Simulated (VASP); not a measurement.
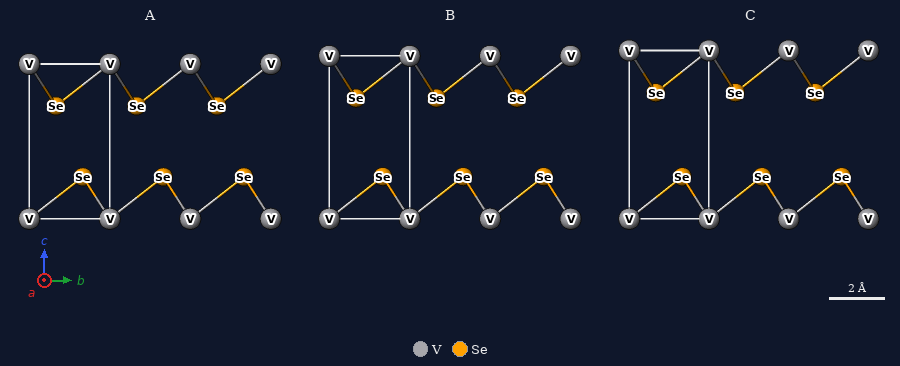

3 geometries from one relaxation of a crystal of VSe2 (set up in P-3m1), in shuffled order. Style: ball-and-stick. Shown: the cell of the calculation, repeated 1 × 3 × 1 with one cell outlined, along the a axis.

The run lets cell and atoms move.

These are results of VASP 6.6.1, Kohn-Sham DFT of a periodic cell, PBEsol with D3(BJ), DFT+U, VASP PAW PBE potentials, recommended, not measurements. Set-up: plane-wave cutoff 600 eV; k-point mesh 15 × 15 × 8; occupations gaussian; smearing width 0.1 eV; collinear spin; U = 3.25 eV on V d.

Question: Order the frames from highest to lowest energy.

Answer: C, B, A. They are steps 0, 4, 18, at +22.2 meV per atom, +9.2 meV per atom relative to the last. The energy falls by 22.2 meV per atom in 18 geometry steps. Largest force component: 0.36 eV/Å at the start, 0.0033 eV/Å at the end. The pressure goes from 0.54 to −0.01 GPa. The largest moves relative to the cell, 0.12 Å, are those of Se atoms. V stays in place. The volume changes by −6.1 %, with a = b 3.355 → 3.390 Å (+1.0 %), c 6.134 → 5.644 Å (−8.0 %). Among the contacts that change: Se–Se 3.627 → 3.244 Å, Se–V 2.471 → 2.483 Å. The space group stays P-3m1 (No. 164). It ran on 1 thread of Intel(R) Xeon(R) Platinum 8259CL CPU @ 2.50GHz (Skylake/Cascade Lake), on a shared host.

The PBEsol+D3(BJ)+U cell relaxation behind this (3 atoms in its input) took 74 min (wall time) on one MPI rank of Intel Xeon Platinum 8259CL (Skylake/Cascade Lake). The command was `mpirun -np 1 vasp_std > vasp.out`. The machine was shared, so the time is rough.
